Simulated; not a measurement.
## Al8H: 7 runs along one coordinate

System: Al8H (slab, 18 atoms in the cell).
Method: DFT PBE, scalar-relativistic, plane waves, PAW, no spin polarisation.

The 7 runs differ only in the geometry, by a shift of atoms along one path in a fixed cell. The shift s is measured from run 4: H17 moves along the Cartesian direction (0.00, 0.00, 1.00), and H18 with it in fixed proportion. The structure derives from an entry of the Crystallography Open Database.

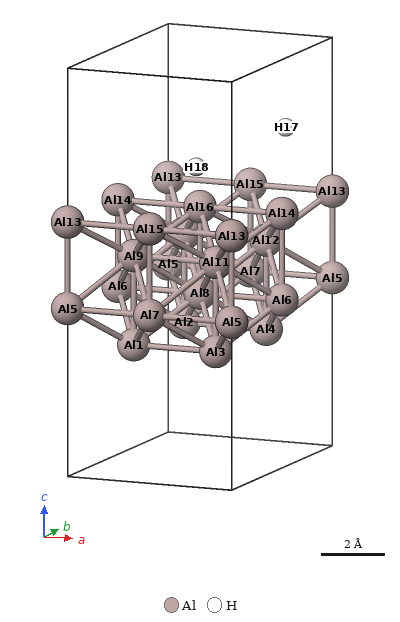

Figure 1. The structure of run 4 (ball-and-stick view of the cell of the calculation, with the vacuum cut short, seen slightly off an axis; atoms are numbered from 1 in the order of the input).

## Input of run 4
```yaml
crystal:
  lattice:
    - [5.7143028096, 0.0, 0.0]
    - [0.0, 8.0812445328, 0.0]
    - [0.0, 0.0, 22.2437981863]
  atoms:
    - { symbol: Al, position: [0.25, 0.25, 0.1798254042] }
    - { symbol: Al, position: [0.25, 0.75, 0.1798254042] }
    - { symbol: Al, position: [0.75, 0.25, 0.1798254042] }
    - { symbol: Al, position: [0.75, 0.75, 0.1798254042] }
    - { symbol: Al, position: [0.0, 0.0, 0.244048955] }
    - { symbol: Al, position: [0.0, 0.5, 0.244048955] }
    - { symbol: Al, position: [0.5, 0.0, 0.244048955] }
    - { symbol: Al, position: [0.5, 0.5, 0.244048955] }
    - { symbol: Al, position: [0.25, 0.25, 0.3102692916] }
    - { symbol: Al, position: [0.25, 0.75, 0.3102692916] }
    - { symbol: Al, position: [0.75, 0.25, 0.3102692916] }
    - { symbol: Al, position: [0.75, 0.75, 0.3102692916] }
    - { symbol: Al, position: [0.0, 0.0, 0.3706110853] }
    - { symbol: Al, position: [0.0, 0.5, 0.3706110853] }
    - { symbol: Al, position: [0.5, 0.0, 0.3706110853] }
    - { symbol: Al, position: [0.5, 0.5, 0.3706110853] }
    - { symbol: H, position: [0.75, -0.0568600539, 0.4627716049] }
    - { symbol: H, position: [0.75, 0.0568600539, 0.4627716049] }
basis:
  ecutwfc: 420
kpoints:
  mp_grid: { grid: [5, 4, 1] }
hamiltonian:
  xc: pbe
scf:
  occupations: { method: gaussian, width: 0.1 }
output:
  forces: true
  eigenvalues: true
efield:
  axis: 3
  dipole_correction: true
  ramp_width: 0.04
```

Command:
```bash
dft run input.yaml --threads 1 --pin off --max-ram 3072MiB --backend cpu --events-out ev --progress --plain --runs-dir out
```

Run 6 differs from it as follows:
```diff
-    - { symbol: H, position: [0.75, -0.0568600539, 0.4627716049] }
-    - { symbol: H, position: [0.75, 0.0568600539, 0.4627716049] }
+    - { symbol: H, position: [0.75, -0.0568600539, 0.5054801384] }
+    - { symbol: H, position: [0.75, 0.0568600539, 0.5054801384] }
```

## Results, with one run withheld

```tsv
run	shift s of H17 (Å)	free energy per atom, from the lowest run given (meV)	force along the path (eV/Å)
1	−1.6000	166.88	2.716
2	−1.2800	121.27	2.187
3	−0.9600	92.02	1.164
4	0.0000	29.88	0.975
5	0.5500	9.16	0.412
6	0.9500	?	?
7	1.5500	0.00	0.033
```

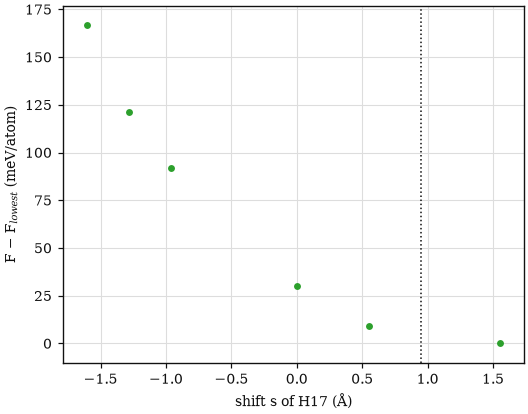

Figure 2. Free energy per atom of the runs given; the dotted line marks run 6.

Fit the runs given and predict run 6.

A cubic polynomial in the coordinate, fitted to the 6 runs given, misses them by at most 3.12 meV per atom. With x = s + 0.2900, it reads F = 41.873 − 54.892 x + 24.771 x² − 4.016 x³ (meV per atom). At run 6 it gives 4.24 meV per atom, and the run itself gives 2.94. The slope of the fit gives a force −dF/ds of 0.216 eV/Å along the path (summed over the atoms that move), and the printed forces give 0.174 eV/Å. The fit has no minimum inside this range.

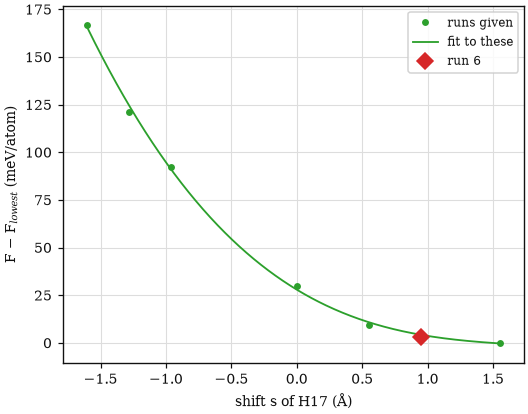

Figure 3. The fit and the withheld run.

## Output, shortened to warnings, some set-up lines, iterations and results (run 6)
```
Basis set: ecut = 420 eV, 20155 PW (Γ), exchange–correlation on 80×120×300 points (8 copies of the dense FFT grid, shifted against one another)
Symmetry: 4 space group operations
k-points: 9 of 20
Initial density: superposition of atomic densities (neutral atoms: chi_scale 0, normalization atom), corrected by the library's trained network
[...]
SCF iter   1: F=—  HF=-8626.129081 eV  |F-HF|=—  |Δ(HF+E_count)|=         —  Δρ=1.11e-3  dr2=3.83e-2  ethr=1.77e-3  p=-0.042 e·Å  D=-7.38e-3 V/Å  ΔV_dip=0.16 eV  …
SCF iter   2: F=—  HF=-8626.125882 eV  |F-HF|=—  |Δ(HF+E_count)|=   3.20e-3  Δρ=5.15e-4  dr2=1.20e-2  ethr=7.66e-5  p=0.053 e·Å  D=9.31e-3 V/Å  ΔV_dip=-0.21 eV  …
SCF iter   3: F=—  HF=-8626.124809 eV  |F-HF|=—  |Δ(HF+E_count)|=   1.07e-3  Δρ=1.02e-4  dr2=2.44e-4  ethr=2.41e-5  p=0.030 e·Å  D=5.33e-3 V/Å  ΔV_dip=-0.12 eV  …
SCF iter   4: F=—  HF=-8626.124866 eV  |F-HF|=—  |Δ(HF+E_count)|=   5.66e-5  Δρ=3.70e-5  dr2=4.58e-5  ethr=4.89e-7  p=0.035 e·Å  D=6.08e-3 V/Å  ΔV_dip=-0.14 eV  …
SCF iter   5: F=—  HF=-8626.125149 eV  |F-HF|=—  |Δ(HF+E_count)|=   2.83e-4  Δρ=7.52e-6  dr2=1.40e-6  ethr=9.15e-8  p=0.034 e·Å  D=5.97e-3 V/Å  ΔV_dip=-0.13 eV  …
SCF iter   6: F=-8626.125150 eV  HF=-8626.125150 eV  |F-HF|=8.83e-8  |Δ(HF+E_count)|=   1.24e-6  Δρ=1.60e-6  dr2=6.09e-8  ethr=2.00e-10  p=0.034 e·Å  D=5.98e-3 V/Å  …
SCF 1 converged in 6 iterations: F = -8626.125150 eV  dr2 = 6.09e-8
SCF converged after 6 iterations
Free energy (F): -8626.125150 eV
Harris-Foulkes:  -8626.125150 eV  (|F-HF|=8.83e-8)
Internal energy: -8626.088677 eV  (E = F + TS)
E sigma→0 (E₀):  -8626.106913 eV
Entropy (-TS):   -0.036473 eV (-2.026 meV/atom)
Fermi energy:    -0.831318 eV
Dipole field:    D = 0.005940 V/Å  (p = 0.033718 e·Å, saw-weighted, corrected)
Work function:   Φ+ = 3.9569 eV   Φ− = 4.0890 eV
Levels:          The Fermi level and band energies are counted from a zero that moves with the ramp; work functions are not
--- Per-component energies (eV) ---
  E_band       = -244.119705
  E_kinetic    = 360.103140
  E_local      = -9002.293453  (includes V_loc(G=0)·N_el)
  E_nonlocal   = 171.742384
  E_hartree    = 4373.777594
  E_xc         = -635.949128
  E_vxc        = -462.490119  (∫ρ·V_xc dr)
  E_paw        = -7477.439897  (= ΣΔE_a)
  E_vpaw       = -59.105986  (= ΣTr[D̂ρ^β])
  E_aug_tail   = -0.002292  (compensation charges beyond the density's cutoff)
  E_efield     = 0.000100  (sawtooth field / dipole correction)
  E_vefield    = 0.378688  (∫n·V_field dr)
  E_ewald      = 3583.972876
  E_smearing   = -0.036473  (= −TS)
  E_closure    = -0.000000  (closes the sum)
  Σ components = -8626.125150   (vs F -8626.125150, Δ=0.00e0)
--- Forces (eV/Å), atoms counted from 1 ---
  atom   1  Al     0.00000000     0.00892699     0.19955119
  atom   2  Al     0.00000000    -0.00892699     0.19955119
  atom   3  Al     0.00000000     0.00005788     0.21350742
  atom   4  Al     0.00000000    -0.00005788     0.21350742
  atom   5  Al     0.00966329     0.00000000    -0.20695919
  atom   6  Al     0.00826211     0.00000000    -0.20756542
  atom   7  Al    -0.00966329     0.00000000    -0.20695919
  atom   8  Al    -0.00826211     0.00000000    -0.20756542
  atom   9  Al    -0.00000000    -0.00753899    -0.02608591
  atom  10  Al    -0.00000000     0.00753899    -0.02608591
  atom  11  Al     0.00000000    -0.01636921     0.00400509
  atom  12  Al     0.00000000     0.01636921     0.00400509
  atom  13  Al     0.03436402     0.00000000    -0.06599712
  atom  14  Al     0.00395798     0.00000000     0.00279965
  atom  15  Al    -0.03436402     0.00000000    -0.06599712
  atom  16  Al    -0.00395798     0.00000000     0.00279965
  atom  17  H      0.00000000     3.52540626     0.08678665
  atom  18  H      0.00000000    -3.52540626     0.08678665
  max |Σ_I F_I| component: 8.47e-5 eV/Å
```

Run times: 7 timed runs behind this (PBE single point; inputs of 18 atoms) took 28 to 32 s of wall time each (median 29 s), on one thread of Intel Xeon Platinum 8259CL (Skylake/Cascade Lake). The hosts were shared, and the program was a development build.
